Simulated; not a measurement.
K3Sb: molecular dynamics (part 2 of 2)

K3Sb (P6₃/mmc, 16 atoms in the cell); DFT PBE, scalar-relativistic, plane waves, PAW, no spin polarisation; cutoff 420 eV, 2×1×1 k-mesh, Fermi–Dirac smearing of 0.1034 eV. The structure derives from an entry of the Crystallography Open Database. Some settings of this run were made unusual or wrong on purpose.

Geometry of the input (Å; fractional positions):
```
3.0521  5.2865  0.0000
-9.1564  5.2865  0.0000
0.0000  0.0000  10.8337
K  0.0000  0.0000  0.2500
K  0.5000  0.5000  0.2500
K  0.0000  0.0000  0.7500
K  0.5000  0.5000  0.7500
K  0.5000  0.1667  0.5830
K  1.0000  0.6667  0.5830
K  0.5000  0.8333  0.0830
K  -0.0000  0.3333  0.0830
K  0.5000  0.1667  0.9170
K  1.0000  0.6667  0.9170
K  0.5000  0.8333  0.4170
K  -0.0000  0.3333  0.4170
Sb 0.5000  0.1667  0.2500
Sb 1.0000  0.6667  0.2500
Sb 0.5000  0.8333  0.7500
Sb -0.0000  0.3333  0.7500
```

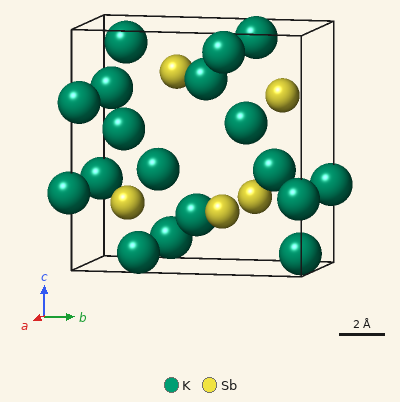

The geometry at step 16 of the log (spheres-only view of the cell of the calculation, seen slightly off an axis).

Output, continued
```
--- Forces (eV/Å), atoms counted from 1 ---
  atom   1  K     -0.09677725    -0.21647811     0.02545196
  atom   2  K      0.34874774     0.00069874     0.24718666
  atom   3  K     -0.36730252     0.45245765    -0.03858610
  atom   4  K     -0.18340790    -0.67829275    -0.18532968
  atom   5  K      0.03822047     0.04882722     0.23250816
  atom   6  K      0.07305707    -0.13354251    -0.18773805
  atom   7  K     -0.59316770     0.07954052     0.30018888
  atom   8  K     -0.14447509     0.29939186    -0.08693716
  atom   9  K      0.17637781    -0.23229433     0.11320304
  atom  10  K      0.35464402     0.15527494    -0.02595683
  atom  11  K     -0.13243337     0.01855190    -0.07318481
  atom  12  K     -0.31349928     0.18647775     0.12814940
  atom  13  Sb    -0.13626422     0.00834400    -0.30285100
  atom  14  Sb     0.39806372    -0.05946957     0.30492071
  atom  15  Sb    -0.25624946    -0.19380356    -0.30188852
  atom  16  Sb     0.83449873     0.26436315    -0.14912636
  max |Σ_I F_I| component: 4.69e-5 eV/Å
--- Stress (GPa, compression-positive) ---
        0.681360      -0.130892      -0.136983
       -0.130891       0.569141      -0.059521
       -0.136983      -0.059521       0.592512
  P = ⅓ Tr σ = 0.6143 GPa (6.143 kbar)
--- MD trajectory: 30 steps, t = 0.0 → 360.0 fs ---
  final state: T = 605.3 K   F+E_penalty+E_count = -44397.15727688 eV   E_kin = 1.173565 eV
  conserved energy: peak-to-peak 2.123e-2 eV (1.327e-3 eV/atom) over 360.0 fs
```

Trajectory as extended XYZ (Å, eV, eV/Å), 12 of the 31 frames kept, from step=0 to step=30
```
16
Lattice="3.0521 5.2865 0.0000 -9.1564 5.2865 0.0000 0.0000 0.0000 10.8337" Properties=species:S:1:pos:R:3:forces:R:3 step=0 time_fs=0.0 energy=-44398.32201 temperature=1200.0 pressure_GPa=0.50
K     0.0000    0.0000    2.7084    0.0159  -0.0092   0.0000
K    -3.0521    5.2865    2.7084    0.0159  -0.0092   0.0000
K     0.0000    0.0000    8.1253   -0.0159   0.0092   0.0000
K    -3.0521    5.2865    8.1253   -0.0159   0.0092   0.0000
K     0.0000    3.5243    6.3161    0.0170  -0.0098  -0.0721
K    -3.0521    8.8108    6.3161    0.0170  -0.0098  -0.0721
K    -6.1043    7.0486    0.8992   -0.0170   0.0098  -0.0721
K    -3.0521    1.7622    0.8992   -0.0170   0.0098  -0.0721
K     0.0000    3.5243    9.9345    0.0170  -0.0098   0.0721
K    -3.0521    8.8108    9.9345    0.0170  -0.0098   0.0721
K    -6.1043    7.0486    4.5177   -0.0170   0.0098   0.0721
K    -3.0521    1.7622    4.5177   -0.0170   0.0098   0.0721
Sb    0.0000    3.5243    2.7084    0.0250  -0.0144   0.0000
Sb   -3.0521    8.8108    2.7084    0.0249  -0.0144   0.0000
Sb   -6.1043    7.0486    8.1253   -0.0250   0.0144   0.0000
Sb   -3.0521    1.7622    8.1253   -0.0249   0.0144   0.0000
16
Lattice="3.0521 5.2865 0.0000 -9.1564 5.2865 0.0000 0.0000 0.0000 10.8337" Properties=species:S:1:pos:R:3:forces:R:3 step=3 time_fs=36.0 energy=-44397.56359 temperature=813.0 pressure_GPa=0.67
K    -0.1329   -0.0569    3.0065    0.1588  -0.0177  -0.1524
K    -3.2289    5.2536    2.5680    0.6396   0.1213   0.1027
K     0.1101   -0.2960    7.9261   -0.3324   0.6279   0.0676
K    -2.8252    5.6175    8.2303   -0.4317  -0.2817  -0.0360
K    -0.2955    3.3949    6.3890    0.3558   0.0556  -0.2687
K    -3.0769    8.9297    6.4781    0.2094  -0.1387  -0.2946
K    -6.2072    6.7781    0.7550   -0.1545   0.4696  -0.0256
K    -3.2211    2.0075    0.9772    0.2750  -0.3155  -0.1394
K    -0.0597    3.5773    9.8505    0.1511  -0.0631   0.3071
K    -3.0100    9.0552   10.0639   -0.0201  -0.2432  -0.1249
K    -6.0604    6.6900    4.2270   -0.0768   0.4295   0.4507
K    -3.0279    1.6996    4.6290   -0.1927  -0.0062  -0.1001
Sb    0.0008    3.5589    2.7390   -0.2099  -0.1745  -0.0396
Sb   -2.9475    8.7604    2.7336   -0.4615  -0.1305   0.0249
Sb   -6.1867    7.0660    8.0312    0.1545  -0.4692   0.0385
Sb   -2.9101    1.8293    8.1320   -0.0645   0.1364   0.1898
16
Lattice="3.0521 5.2865 0.0000 -9.1564 5.2865 0.0000 0.0000 0.0000 10.8337" Properties=species:S:1:pos:R:3:forces:R:3 step=5 time_fs=60.0 energy=-44396.80931 temperature=429.8 pressure_GPa=0.87
K    -0.1963   -0.0980    3.1812    0.2392  -0.0052  -0.2171
K    -3.2473    5.2496    2.4906    0.7802   0.1810   0.1404
K     0.1311   -0.3961    7.8041   -0.4210   0.8409   0.0976
K    -2.7415    5.7938    8.2946   -0.5324  -0.4046  -0.0473
K    -0.4359    3.3174    6.3938    0.6217   0.2136  -0.3746
K    -3.0605    8.9871    6.5385    0.2986  -0.1941  -0.3659
K    -6.3002    6.6716    0.6538   -0.2209   0.7406   0.1159
K    -3.2910    2.1220    1.0058    0.4772  -0.5004  -0.1936
K    -0.0755    3.6025    9.8441    0.2073  -0.0476   0.3356
K    -2.9845    9.1797   10.1321   -0.0428  -0.4476  -0.2760
K    -6.0434    6.5184    4.1056   -0.0865   0.6909   0.5782
K    -3.0423    1.6572    4.6893   -0.2799  -0.0059  -0.2096
Sb   -0.0090    3.5731    2.7574   -0.2904  -0.2689  -0.0663
Sb   -2.9006    8.7204    2.7515   -0.6490  -0.2055   0.0246
Sb   -6.2339    7.0545    7.9702    0.1972  -0.6303   0.0957
Sb   -2.8190    1.8811    8.1462   -0.2985   0.0430   0.3623
16
Lattice="3.0521 5.2865 0.0000 -9.1564 5.2865 0.0000 0.0000 0.0000 10.8337" Properties=species:S:1:pos:R:3:forces:R:3 step=8 time_fs=96.0 energy=-44396.76054 temperature=401.6 pressure_GPa=0.85
K    -0.2269   -0.1612    3.3835    0.2619  -0.0044  -0.2855
K    -3.0838    5.2855    2.4123    0.2826  -0.0044   0.1452
K     0.0527   -0.3371    7.6491   -0.3299   0.4193   0.1715
K    -2.7513    5.9481    8.3776   -0.3522  -0.4899  -0.0759
K    -0.4768    3.2628    6.3024    0.6812   0.3159  -0.2727
K    -2.9584    9.0211    6.5328    0.2348  -0.2044  -0.3284
K    -6.4977    6.7099    0.5402   -0.1703   0.7076   0.3138
K    -3.2665    2.1603    0.9977    0.5293  -0.4878  -0.1526
K    -0.0453    3.6301    9.9180    0.1631   0.0285   0.1460
K    -2.9569    9.2445   10.1605   -0.0312  -0.4734  -0.2630
K    -6.0380    6.4459    4.0737    0.0140   0.6899   0.4561
K    -3.1387    1.5938    4.7236   -0.2687   0.0550  -0.2084
Sb   -0.0473    3.5708    2.7787   -0.1399  -0.3426  -0.1236
Sb   -2.8837    8.6458    2.7800   -0.4748   0.0812  -0.0318
Sb   -6.2872    6.9884    7.8872    0.2602  -0.1990   0.1183
Sb   -2.7123    1.9605    8.1993   -0.6603  -0.0914   0.3911
16
Lattice="3.0521 5.2865 0.0000 -9.1564 5.2865 0.0000 0.0000 0.0000 10.8337" Properties=species:S:1:pos:R:3:forces:R:3 step=11 time_fs=132.0 energy=-44397.22996 temperature=638.9 pressure_GPa=0.69
K    -0.1758   -0.2251    3.4951    0.1989   0.0267  -0.3236
K    -2.8349    5.3209    2.3774   -0.4546  -0.1705   0.0349
K    -0.1243   -0.1455    7.5493    0.0295  -0.1254   0.2494
K    -2.8719    5.9482    8.4363   -0.0764  -0.4663  -0.1029
K    -0.3139    3.3003    6.1359    0.2264   0.0929   0.2575
K    -2.7844    8.9924    6.4252    0.0323  -0.1040  -0.1550
K    -6.7431    6.9615    0.5210    0.1378   0.1607   0.2886
K    -3.0803    2.0490    0.9450    0.2772  -0.2260   0.0506
K     0.0333    3.6675   10.0343   -0.0418   0.1378  -0.2226
K    -2.9406    9.1679   10.1105   -0.0546  -0.1276  -0.0287
K    -6.0272    6.5843    4.1830    0.1511   0.3023   0.1358
K    -3.3153    1.5490    4.6951   -0.0311   0.1493  -0.0603
Sb   -0.0975    3.5335    2.7870    0.2944  -0.3731  -0.2126
Sb   -2.9151    8.5803    2.8052   -0.2085   0.4599  -0.1005
Sb   -6.3146    6.9014    7.8167    0.2158   0.2513   0.1785
Sb   -2.6704    2.0326    8.2889   -0.6964   0.0120   0.0109
16
Lattice="3.0521 5.2865 0.0000 -9.1564 5.2865 0.0000 0.0000 0.0000 10.8337" Properties=species:S:1:pos:R:3:forces:R:3 step=14 time_fs=168.0 energy=-44397.05417 temperature=552.4 pressure_GPa=0.74
K    -0.0610   -0.2778    3.5050    0.1312   0.1568  -0.2854
K    -2.7221    5.3075    2.3529   -0.8041  -0.1361  -0.0983
K    -0.2911    0.0141    7.5267    0.4133  -0.3418   0.2397
K    -3.0191    5.8029    8.4630    0.1184  -0.2829  -0.0977
K    -0.0744    3.3693    6.0449   -0.1164  -0.0839   0.5311
K    -2.6003    8.9329    6.2710   -0.1795   0.0947   0.1372
K    -6.9410    7.2647    0.5920    0.5773  -0.3827   0.1591
K    -2.8055    1.8630    0.9084    0.0124  -0.0389   0.2444
K     0.0967    3.7488   10.0804   -0.2999   0.2187  -0.5321
K    -2.9420    9.0460   10.0484   -0.0944   0.0694   0.1060
K    -5.9705    6.8201    4.3372    0.1911  -0.0750  -0.1330
K    -3.4999    1.5481    4.6453    0.2824   0.0931   0.0163
Sb   -0.1193    3.4591    2.7745    0.4970  -0.2333  -0.1593
Sb   -2.9692    8.5590    2.8197   -0.0893   0.4934  -0.2020
Sb   -6.3209    6.8377    7.7654    0.0557   0.3993   0.3512
Sb   -2.7000    2.1055    8.3807   -0.6950   0.0493  -0.2772
16
Lattice="3.0521 5.2865 0.0000 -9.1564 5.2865 0.0000 0.0000 0.0000 10.8337" Properties=species:S:1:pos:R:3:forces:R:3 step=16 time_fs=192.0 energy=-44396.96076 temperature=504.8 pressure_GPa=0.78
K     0.0400   -0.2879    3.4602    0.0500   0.2644  -0.2090
K    -2.7826    5.2731    2.3221   -0.6706  -0.1352  -0.1150
K    -0.3371    0.0640    7.5548    0.5072  -0.3013   0.2152
K    -3.1001    5.6523    8.4632    0.1764  -0.0343  -0.0887
K     0.0709    3.4038    6.0730   -0.2569  -0.1263   0.3752
K    -2.5051    8.9058    6.1864   -0.2920   0.2178   0.3225
K    -6.9800    7.4105    0.6697    0.7574  -0.5583  -0.0261
K    -2.6148    1.7285    0.9229   -0.1102   0.0129   0.2556
K     0.0917    3.8395   10.0238   -0.3380   0.1246  -0.4967
K    -2.9589    8.9734   10.0233   -0.1164   0.0858   0.1270
K    -5.8996    6.9717    4.4220    0.1487  -0.2423  -0.2287
K    -3.5795    1.5654    4.6135    0.4216  -0.0333  -0.0097
Sb   -0.1068    3.3953    2.7568    0.3317   0.0606   0.0504
Sb   -3.0110    8.5728    2.8186   -0.0051   0.3709  -0.2785
Sb   -6.3207    6.8172    7.7501   -0.0084   0.4164   0.4635
Sb   -2.7593    2.1565    8.4279   -0.5953  -0.1223  -0.3571
16
Lattice="3.0521 5.2865 0.0000 -9.1564 5.2865 0.0000 0.0000 0.0000 10.8337" Properties=species:S:1:pos:R:3:forces:R:3 step=19 time_fs=228.0 energy=-44397.08546 temperature=567.4 pressure_GPa=0.81
K     0.1983   -0.2303    3.3427   -0.1538   0.3229  -0.0293
K    -3.0363    5.1865    2.2470   -0.1801  -0.0836  -0.0693
K    -0.2754    0.0646    7.6535    0.3736  -0.1377   0.1852
K    -3.1759    5.4353    8.4400    0.1415   0.5364  -0.0864
K     0.2167    3.4219    6.2006   -0.3755  -0.1278  -0.0620
K    -2.4423    8.9239    6.1467   -0.3580   0.2291   0.3516
K    -6.8407    7.4842    0.7697    0.6212  -0.4582  -0.2735
K    -2.3621    1.5308    1.0052   -0.2551   0.0360   0.0202
K    -0.0001    3.9987    9.8215   -0.1898  -0.1595  -0.0528
K    -3.0154    8.8856   10.0183   -0.1127   0.0431   0.0933
K    -5.7588    7.1321    4.4900   -0.0202  -0.3231  -0.1683
K    -3.5873    1.5783    4.5611    0.3928  -0.1448  -0.0580
Sb   -0.0626    3.3096    2.7371    0.1123   0.4974   0.2546
Sb   -3.0719    8.6224    2.7929    0.2015   0.0686  -0.2846
Sb   -6.3204    6.8219    7.7674    0.0682   0.4007   0.5254
Sb   -2.8957    2.2163    8.4683   -0.2659  -0.6995  -0.3463
16
Lattice="3.0521 5.2865 0.0000 -9.1564 5.2865 0.0000 0.0000 0.0000 10.8337" Properties=species:S:1:pos:R:3:forces:R:3 step=22 time_fs=264.0 energy=-44397.17326 temperature=612.3 pressure_GPa=0.85
K     0.3100   -0.0767    3.2160   -0.2480   0.0837   0.1556
K    -3.3451    5.0759    2.1489    0.4265   0.0755  -0.0498
K    -0.0994    0.0177    7.8108    0.0226  -0.0860   0.1343
K    -3.2068    5.3807    8.3890    0.0872   0.7098  -0.0921
K     0.2465    3.4001    6.3114   -0.3334  -0.0961  -0.3780
K    -2.4905    9.0101    6.2125   -0.2802   0.0368   0.1064
K    -6.5125    7.4158    0.7916    0.1065  -0.1714  -0.1841
K    -2.1901    1.3447    1.0929   -0.3505   0.0738  -0.2665
K    -0.1526    4.1101    9.6019   -0.0250  -0.3410   0.3937
K    -3.1053    8.8122   10.0419   -0.0045   0.0240   0.0034
K    -5.6252    7.1931    4.5070   -0.2138  -0.2406   0.0006
K    -3.4747    1.5499    4.4931    0.1518  -0.0660   0.0062
Sb   -0.0040    3.2729    2.7407    0.1796   0.6938   0.1329
Sb   -3.1137    8.6789    2.7394    0.1987  -0.2490  -0.1118
Sb   -6.3121    6.8680    7.8375    0.2578   0.4175   0.4515
Sb   -3.0598    2.2076    8.4734    0.0246  -0.8648  -0.3022
16
Lattice="3.0521 5.2865 0.0000 -9.1564 5.2865 0.0000 0.0000 0.0000 10.8337" Properties=species:S:1:pos:R:3:forces:R:3 step=25 time_fs=300.0 energy=-44397.09058 temperature=570.9 pressure_GPa=0.89
K     0.3489    0.0978    3.1364   -0.1086  -0.3557   0.2277
K    -3.5188    4.9888    2.0346    0.9242   0.1836  -0.0281
K     0.0836   -0.0564    8.0109   -0.3287  -0.0152   0.0716
K    -3.2090    5.5322    8.3080    0.0585   0.1122  -0.1220
K     0.1723    3.3471    6.3097   -0.1800  -0.0713  -0.3557
K    -2.6260    9.1086    6.3133   -0.1109  -0.1360  -0.1136
K    -6.1489    7.2906    0.7565   -0.3777   0.0426   0.0110
K    -2.1269    1.1850    1.0999   -0.3194   0.2088  -0.3708
K    -0.3147    4.1136    9.5006    0.0760  -0.4535   0.5325
K    -3.1943    8.7485   10.0664    0.1955   0.0831  -0.0854
K    -5.5564    7.1785    4.5209   -0.2715  -0.1038   0.0468
K    -3.3134    1.5016    4.4283   -0.0925   0.0697   0.1158
Sb    0.0714    3.3063    2.7576    0.1004   0.7068  -0.0601
Sb   -3.1379    8.7110    2.6753   -0.0732  -0.4036   0.1569
Sb   -6.2789    6.9569    7.9531    0.2523   0.4052   0.2487
Sb   -3.2220    2.1166    8.4473    0.2558  -0.2728  -0.2752
16
Lattice="3.0521 5.2865 0.0000 -9.1564 5.2865 0.0000 0.0000 0.0000 10.8337" Properties=species:S:1:pos:R:3:forces:R:3 step=27 time_fs=324.0 energy=-44397.06428 temperature=557.6 pressure_GPa=0.88
K     0.3519    0.1612    3.1222   -0.0511  -0.4511   0.1790
K    -3.4819    4.9606    1.9534    0.8645   0.0980   0.0677
K     0.1546   -0.1095    8.1582   -0.4208   0.1588   0.0264
K    -3.1998    5.6666    8.2329   -0.0109  -0.3067  -0.1634
K     0.0876    3.2988    6.2447   -0.0769  -0.0370  -0.1441
K    -2.7397    9.1538    6.3648   -0.0005  -0.1685  -0.1846
K    -5.9638    7.2104    0.7312   -0.5785   0.0933   0.1504
K    -2.1423    1.1126    1.0408   -0.2438   0.2963  -0.3189
K    -0.4111    4.0380    9.5251    0.1090  -0.4489   0.4324
K    -3.2232    8.7195   10.0695    0.3176   0.1458  -0.0921
K    -5.5577    7.1475    4.5377   -0.2362  -0.0367   0.0042
K    -3.2174    1.4790    4.4033   -0.2110   0.1428   0.1547
Sb    0.1281    3.3685    2.7666   -0.0156   0.5159  -0.1780
Sb   -3.1558    8.7105    2.6396    0.0134  -0.3002   0.2655
Sb   -6.2424    7.0392    8.0457    0.0601   0.2423   0.0379
Sb   -3.3169    2.0360    8.4141    0.4805   0.0559  -0.2369
16
Lattice="3.0521 5.2865 0.0000 -9.1564 5.2865 0.0000 0.0000 0.0000 10.8337" Properties=species:S:1:pos:R:3:forces:R:3 step=30 time_fs=360.0 energy=-44397.15728 temperature=605.3 pressure_GPa=0.81
K     0.3407    0.1448    3.1436   -0.0968  -0.2165   0.0255
K    -3.2138    4.9398    1.8559    0.3487   0.0007   0.2472
K     0.1510   -0.1363    8.3843   -0.3673   0.4525  -0.0386
K    -3.1952    5.7746    8.0756   -0.1834  -0.6783  -0.1853
K    -0.0566    3.2192    6.1213    0.0382   0.0488   0.2325
K    -2.9079    9.1782    6.3928    0.0731  -0.1335  -0.1877
K    -5.8409    7.1139    0.7383   -0.5932   0.0795   0.3002
K    -2.2270    1.0835    0.8741   -0.1445   0.2994  -0.0869
K    -0.5252    3.8117    9.6668    0.1764  -0.2323   0.1132
K    -3.1803    8.7155   10.0521    0.3546   0.1553  -0.0260
K    -5.6195    7.0926    4.5613   -0.1324   0.0186  -0.0732
K    -3.1326    1.4844    4.4061   -0.3135   0.1865   0.1281
Sb    0.2105    3.5007    2.7637   -0.1363   0.0083  -0.3029
Sb   -3.1768    8.6868    2.6090    0.3981  -0.0595   0.3049
Sb   -6.1859    7.1787    8.1843   -0.2562  -0.1938  -0.3019
Sb   -3.4141    1.9218    8.3450    0.8345   0.2644  -0.1491
```

What the run reported

| quantity | value |
| --- | --- |
| outcome | finished |
| mean temperature over the second half | 568 K |
| trajectory | 30 steps, 360 fs |
| ensemble | nve |
| temperature in the input | 1200.0 K |
| time step | 12.0 fs |
| space group of the start (tolerance 0.01 Å) | P6₃/mmc (194) |
| electrons treated | 168 |
| potential energy (free energy of the electrons) (last step) | −44397.1573 eV |
| Fermi energy (last step) | 4.262 eV |
| pressure (without the kinetic term) (last step) | 0.61 GPa |
| largest force (length of the vector) (last step) | 0.888 eV/Å |
| hardware | 4 threads of Arm Neoverse N1, 98 GiB of memory available, shared host |
| wall time | 2.3 min (CPU time 8.5 min) |
| peak memory | 0.85 GiB |

Some settings of this run were drawn to be unusual or wrong. It finished; results that depend on the unusual settings are not reference values. The k-point mesh is coarse (a preliminary or cheap run), so energies and forces are approximate. The program warns: the SCF threshold is looser than advised for the printed stress. So short a trajectory is not equilibrated.
